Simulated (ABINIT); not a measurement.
# ZrPbO3: Bethe–Salpeter calculation (part 1 of 2)

ZrPbO3 (Pm-3m, 5 atoms in the cell), computed with Kohn-Sham DFT of a periodic cell, PBEsol, PseudoDojo NC SR PBEsol v0.4.1 standard, BSE, no spin polarisation (ABINIT 10.8.3).

The structure derives from a Materials Project entry.

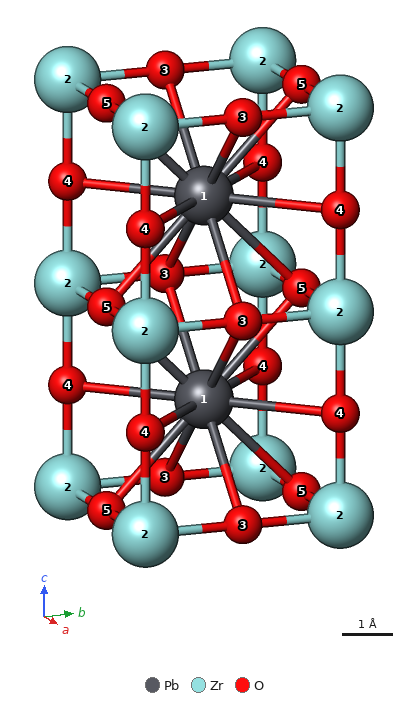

Figure 1. The structure (ball-and-stick view of the cell of the calculation, repeated 1 × 1 × 2, seen slightly off an axis; atoms are numbered from 1 in the order of the input). An atom can appear more than once, as a periodic image.

### The input
```
# Datasets
ndtset 3

# Pseudopotentials
pp_dirpath "./"
pseudos "Pb.upf, Zr.upf, O.upf"

# Structure
acell 4.208933 4.208933 4.208933 Angstrom
rprim
     1.0000000000     0.0000000000     0.0000000000
     0.0000000000     1.0000000000     0.0000000000
     0.0000000000     0.0000000000     1.0000000000
ntypat 3
znucl 82 40 8
natom 5
typat 1 2 3 3 3
xred
            1/2            1/2            1/2
            0.0            0.0            0.0
            0.0            1/2            0.0
            0.0            0.0            1/2
            1/2            0.0            0.0

# Plane-wave basis
ecut 36.0

# k points
kptopt 1
ngkpt 4 4 4
nshiftk 1
shiftk 0.11 0.21 0.31
chksymbreak 0
istwfk *1

# Exchange and correlation
ixc -116133

# Bands and occupations
occopt 1

# SCF cycle
nstep 80
diemac 6.0

# Output
iomode 3
prteig 0
prtebands 0

# Dataset 1: ground state
nband1 22
tolvrs1 1.0e-12
prtden1 1
prtwf1 0
ngkpt1 4 4 4
nshiftk1 1
shiftk1 0.0 0.0 0.0

# Dataset 2: empty bands at fixed density
iscf2 -2
getden2 1
nband2 31
nbdbuf2 4
tolwfr2 1.0e-12
nstep2 120
prtden2 0

# Dataset 3: Bethe-Salpeter equation, Tamm-Dancoff
optdriver3 99
getwfk3 2
getden3 1
bs_calctype3 1
mbpt_sciss3 0.5 eV
bs_exchange_term3 1
bs_coulomb_term3 21
mdf_epsinf3 6.89
bs_coupling3 0
bs_algorithm3 2
bs_haydock_niter3 200
bs_haydock_tol3 0.02 0.0
bs_loband3 19
nband3 25
ecutwfn3 25.0
ecuteps3 3.0
bs_freq_mesh3 0.0 12.0 0.05 eV
zcut3 0.1 eV
inclvkb3 2
```

Machine: 1 thread of Arm Neoverse V1, 112 GiB of memory available, shared host.

Run as:
```bash
abinit run.abi > log 2>&1
```

### Log
```
.Version 10.8.3 of ABINIT
 DATASET    1 : space group Pm -3 m (#221); Bravais cP (primitive cubic)
================================================================================
 Values of the parameters that define the memory need for DATASET  1.
     intxc =       0    ionmov =       0      iscf =       7    lmnmax =       6
     lnmax =       6     mgfft =      45  mpssoang =       3    mqgrid =    3001
     natom =       5  nloc_mem =       1    nspden =       1   nspinor =       1
    nsppol =       1      nsym =      48    n1xccc =    2501    ntypat =       3
    occopt =       1   xclevel =       2
       mpw =        5232          nfft =       91125          nkpt =          10
================================================================================
================================================================================

 DATASET    2 : space group Pm -3 m (#221); Bravais cP (primitive cubic)
================================================================================
 Values of the parameters that define the memory need for DATASET  2.
     intxc =       0    ionmov =       0      iscf =      -2    lmnmax =       6
     lnmax =       6     mgfft =      45  mpssoang =       3    mqgrid =    3001
     natom =       5  nloc_mem =       1    nspden =       1   nspinor =       1
    nsppol =       1      nsym =      48    n1xccc =    2501    ntypat =       3
    occopt =       1   xclevel =       2
       mpw =        5211          nfft =       91125          nkpt =          64
================================================================================
================================================================================

 DATASET    3 : space group Pm -3 m (#221); Bravais cP (primitive cubic)
================================================================================
 Values of the parameters that define the memory need for DATASET  3.
     intxc =       0    ionmov =       0      iscf =       7    lmnmax =       6
     lnmax =       6     mgfft =      36  mpssoang =       3    mqgrid =    3001
     natom =       5  nloc_mem =       1    nspden =       1   nspinor =       1
    nsppol =       1      nsym =      48    n1xccc =    2501    ntypat =       3
    occopt =       1   xclevel =       2
       mpw =        3029          nfft =       46656          nkpt =          64
================================================================================
================================================================================

--------------------------------------------------------------------------------
------------- Echo of variables that govern the present computation ------------
--------------------------------------------------------------------------------
 -outvars: echo values of preprocessed input variables --------
            acell      7.9537306523E+00  7.9537306523E+00  7.9537306523E+00 Bohr
              amu      2.07200000E+02  9.12240000E+01  1.59994000E+01
  bs_coulomb_term1         11
  bs_coulomb_term2         11
  bs_coulomb_term3         21
     bs_freq_mesh1     0.00000000E+00  0.00000000E+00  3.67493222E-04 Hartree
     bs_freq_mesh2     0.00000000E+00  0.00000000E+00  3.67493222E-04 Hartree
     bs_freq_mesh3     0.00000000E+00  4.40991866E-01  1.83746611E-03 Hartree
 bs_haydock_niter1        100
 bs_haydock_niter2        100
 bs_haydock_niter3        200
        bs_loband1          0
        bs_loband2          0
        bs_loband3         19
      chksymbreak           0
           diemac      6.00000000E+00
             ecut1     3.60000000E+01 Hartree
             ecut2     3.60000000E+01 Hartree
             ecut3     2.50000000E+01 Hartree
          ecuteps1     0.00000000E+00 Hartree
          ecuteps2     0.00000000E+00 Hartree
          ecuteps3     3.00000000E+00 Hartree
          ecutwfn1     0.00000000E+00 Hartree
          ecutwfn2     0.00000000E+00 Hartree
          ecutwfn3     2.50000000E+01 Hartree
           getden1          0
           getden2          1
           getden3          1
           getwfk1          0
           getwfk2          0
           getwfk3          2
             iscf1          7
             iscf2         -2
             iscf3          7
              ixc     -116133
           jdtset        1    2    3
                       outvar_i_n : Printing only first  50 k-points.
         kptrlatt        4    0    0      0    4    0      0    0    4
          kptrlen      3.18149226E+01
       mbpt_sciss1     0.00000000E+00 Hartree
       mbpt_sciss2     0.00000000E+00 Hartree
       mbpt_sciss3     1.83746611E-02 Hartree
       mdf_epsinf1     0.00000000E+00
       mdf_epsinf2     0.00000000E+00
       mdf_epsinf3     6.89000000E+00
            natom           5
            nband1         22
            nband2         31
            nband3         25
           nbdbuf1          0
           nbdbuf2          4
           nbdbuf3          0
           ndtset           3
            ngfft1         45      45      45
            ngfft2         45      45      45
            ngfft3         36      36      36
             nkpt1         10
             nkpt2         64
             nkpt3         64
           npweps1          0
           npweps2          0
           npweps3        123
            nstep1         80
            nstep2        120
            nstep3         80
             nsym          48
           ntypat           3
        optdriver1          0
        optdriver2          0
        optdriver3         99
           prtden1          1
           prtden2          0
           prtden3          1
        prtebands           0
           prteig           0
            prtwf1          0
            prtwf2          1
            prtwf3          1
           shiftk1     0.00000000E+00  0.00000000E+00  0.00000000E+00
           shiftk2     1.10000000E-01  2.10000000E-01  3.10000000E-01
           shiftk3     1.10000000E-01  2.10000000E-01  3.10000000E-01
          spgroup         221
           tolvrs1     1.00000000E-12
           tolvrs2     0.00000000E+00
           tolvrs3     0.00000000E+00
           tolwfr1     0.00000000E+00
           tolwfr2     1.00000000E-12
           tolwfr3     0.00000000E+00
            typat      1  2  3  3  3
                       outvars : Printing only first  50 k-points.
           xangst      2.1044665000E+00  2.1044665000E+00  2.1044665000E+00
                       0.0000000000E+00  0.0000000000E+00  0.0000000000E+00
                       0.0000000000E+00  2.1044665000E+00  0.0000000000E+00
                       0.0000000000E+00  0.0000000000E+00  2.1044665000E+00
                       2.1044665000E+00  0.0000000000E+00  0.0000000000E+00
            xcart      3.9768653261E+00  3.9768653261E+00  3.9768653261E+00
                       0.0000000000E+00  0.0000000000E+00  0.0000000000E+00
                       0.0000000000E+00  3.9768653261E+00  0.0000000000E+00
                       0.0000000000E+00  0.0000000000E+00  3.9768653261E+00
                       3.9768653261E+00  0.0000000000E+00  0.0000000000E+00
             xred      5.0000000000E-01  5.0000000000E-01  5.0000000000E-01
                       0.0000000000E+00  0.0000000000E+00  0.0000000000E+00
                       0.0000000000E+00  5.0000000000E-01  0.0000000000E+00
                       0.0000000000E+00  0.0000000000E+00  5.0000000000E-01
                       5.0000000000E-01  0.0000000000E+00  0.0000000000E+00
             zcut1     3.67493260E-03 Hartree
             zcut2     3.67493260E-03 Hartree
             zcut3     3.67493222E-03 Hartree
            znucl       82.00000   40.00000    8.00000

================================================================================

 chkinp: Checking input parameters for consistency, jdtset=   1.

 chkinp: Checking input parameters for consistency, jdtset=   2.

 chkinp: Checking input parameters for consistency, jdtset=   3.

================================================================================
== DATASET  1 ==================================================================

--- !DatasetInfo
iteration_state: {dtset: 1, }
dimensions: {natom: 5, nkpt: 10, mband: 22, nsppol: 1, nspinor: 1, nspden: 1, mpw: 5232, }
cutoff_energies: {ecut:  36.0, pawecutdg:  -1.0, }
electrons: {nelect:   4.40000000E+01, charge:   0.00000000E+00, occopt:   1.00000000E+00, tsmear:   1.00000000E-02, }
meta: {optdriver: 0, ionmov: 0, optcell: 0, iscf: 7, paral_kgb: 0, }
...

 Real(R)+Recip(G) space primitive vectors, cartesian coordinates (Bohr,Bohr^-1):
 R(1)=  7.9537307  0.0000000  0.0000000  G(1)=  0.1257272  0.0000000  0.0000000
 R(2)=  0.0000000  7.9537307  0.0000000  G(2)=  0.0000000  0.1257272  0.0000000
 R(3)=  0.0000000  0.0000000  7.9537307  G(3)=  0.0000000  0.0000000  0.1257272
 Unit cell volume ucvol=  5.0316757E+02 bohr^3
 Angles (23,13,12)=  9.00000000E+01  9.00000000E+01  9.00000000E+01 degrees

 getcut: wavevector=  0.0000  0.0000  0.0000  ngfft=  45  45  45
         ecut(hartree)=     36.000   => boxcut(ratio)=   2.04817

--- Pseudopotential description ------------------------------------------------
- pspini: atom type   1  psp file is ./Pb.upf
  82.00000  14.00000  180301                  znucl, zion, pspdat
12 -116133 2 -1 1678                          pspcod,pspxc,lmax,lloc,mmax
     nproj     2     2     2

- pspini: atom type   2  psp file is ./Zr.upf
  40.00000  12.00000  180301                  znucl, zion, pspdat
12 -116133 2 -1 1604                          pspcod,pspxc,lmax,lloc,mmax
     nproj     2     2     2

- pspini: atom type   3  psp file is ./O.upf
   8.00000   6.00000  180301                  znucl, zion, pspdat
12 -116133 2 -1 936                           pspcod,pspxc,lmax,lloc,mmax
     nproj     2     2     1

   3.60366853E+03                                ecore*ucvol(ha*bohr**3)
--------------------------------------------------------------------------------

================================================================================

--- !BeginCycle
iteration_state: {dtset: 1, }
solver: {iscf: 7, nstep: 80, nline: 4, wfoptalg: 0, }
tolerances: {tolvrs: 1.00E-12, }
...

     iter   Etot(hartree)      deltaE(h)  residm     vres2
 ETOT  1  -169.63068058352    -1.696E+02 1.793E-01 4.156E+02
 ETOT  2  -170.51051440268    -8.798E-01 4.263E-02 7.647E+01
 ETOT  3  -170.52421426303    -1.370E-02 2.430E-03 3.861E+00
 ETOT  4  -170.52272919133     1.485E-03 4.057E-04 1.218E+01
 ETOT  5  -170.52635233144    -3.623E-03 5.244E-05 2.095E-02
 ETOT  6  -170.52637581352    -2.348E-05 2.289E-05 5.111E-02
 ETOT  7  -170.52636224387     1.357E-05 1.693E-06 9.960E-02
 ETOT  8  -170.52639084398    -2.860E-05 6.133E-07 8.337E-04
 ETOT  9  -170.52639108458    -2.406E-07 1.389E-07 1.816E-04
 ETOT 10  -170.52639113179    -4.721E-08 2.721E-08 3.658E-06
 ETOT 11  -170.52639113466    -2.864E-09 5.848E-09 3.706E-07
 ETOT 12  -170.52639113527    -6.170E-10 1.134E-09 2.842E-08
 ETOT 13  -170.52639113535    -7.563E-11 2.499E-10 2.410E-08
 ETOT 14  -170.52639113538    -3.652E-11 4.654E-11 2.959E-09
 ETOT 15  -170.52639113539    -1.421E-12 1.080E-11 4.562E-10
 ETOT 16  -170.52639113539     3.126E-13 1.122E-12 5.829E-11
 ETOT 17  -170.52639113539    -9.663E-13 3.580E-13 2.177E-12
 ETOT 18  -170.52639113538     5.826E-12 5.893E-14 2.301E-13

 At SCF step   18       vres2   =  2.30E-13 < tolvrs=  1.00E-12 =>converged.

 Cartesian components of stress tensor (hartree/bohr^3)
  sigma(1 1)=  2.77746772E-04  sigma(3 2)=  0.00000000E+00
  sigma(2 2)=  2.77746772E-04  sigma(3 1)=  0.00000000E+00
  sigma(3 3)=  2.77746772E-04  sigma(2 1)=  0.00000000E+00

--- !ResultsGS
iteration_state: {dtset: 1, }
comment   : Summary of ground state results
lattice_vectors:
- [  7.9537307,   0.0000000,   0.0000000, ]
- [  0.0000000,   7.9537307,   0.0000000, ]
- [  0.0000000,   0.0000000,   7.9537307, ]
lattice_lengths: [   7.95373,    7.95373,    7.95373, ]
lattice_angles: [ 90.000,  90.000,  90.000, ] # degrees, (23, 13, 12)
lattice_volume:   5.0316757E+02
convergence: {deltae:  5.826E-12, res2:  2.301E-13, residm:  5.893E-14, diffor: null, }
etotal    :  -1.70526391E+02
entropy   :   0.00000000E+00
fermie    :   1.73972132E-01
cartesian_stress_tensor: # hartree/bohr^3
- [  2.77746772E-04,   0.00000000E+00,   0.00000000E+00, ]
- [  0.00000000E+00,   2.77746772E-04,   0.00000000E+00, ]
- [  0.00000000E+00,   0.00000000E+00,   2.77746772E-04, ]
pressure_GPa:  -8.1716E+00
xred      :
- [  5.0000E-01,   5.0000E-01,   5.0000E-01, Pb]
- [  0.0000E+00,   0.0000E+00,   0.0000E+00, Zr]
- [  0.0000E+00,   5.0000E-01,   0.0000E+00,  O]
- [  0.0000E+00,   0.0000E+00,   5.0000E-01,  O]
- [  5.0000E-01,   0.0000E+00,   0.0000E+00,  O]
cartesian_forces: # hartree/bohr
- [ -0.00000000E+00,  -0.00000000E+00,  -0.00000000E+00, ]
- [ -0.00000000E+00,  -0.00000000E+00,  -0.00000000E+00, ]
- [ -0.00000000E+00,  -0.00000000E+00,  -0.00000000E+00, ]
- [ -0.00000000E+00,  -0.00000000E+00,  -0.00000000E+00, ]
- [ -0.00000000E+00,  -0.00000000E+00,  -0.00000000E+00, ]
force_length_stats: {min:   0.00000000E+00, max:   0.00000000E+00, mean:   0.00000000E+00, }
...

 Integrated electronic density in atomic spheres:
 ------------------------------------------------
 Atom  Sphere_radius  Integrated_density
    1        2.00000          9.99978386
    2        2.00000          8.27135530
    3        2.00000          6.15356495
    4        2.00000          6.15356495
    5        2.00000          6.15356495
================================================================================

 ----iterations are completed or convergence reached----

 Mean square residual over all n,k,spin=   35.040E-17; max=  58.934E-15
 reduced coordinates (array xred) for    5 atoms
       0.500000000000      0.500000000000      0.500000000000
       0.000000000000      0.000000000000      0.000000000000
       0.000000000000      0.500000000000      0.000000000000
       0.000000000000      0.000000000000      0.500000000000
       0.500000000000      0.000000000000      0.000000000000
 rms dE/dt=  0.0000E+00; max dE/dt=  0.0000E+00; dE/dt below (all hartree)
    1       0.000000000000      0.000000000000      0.000000000000
    2       0.000000000000      0.000000000000      0.000000000000
    3       0.000000000000      0.000000000000      0.000000000000
    4       0.000000000000      0.000000000000      0.000000000000
    5       0.000000000000      0.000000000000      0.000000000000
```
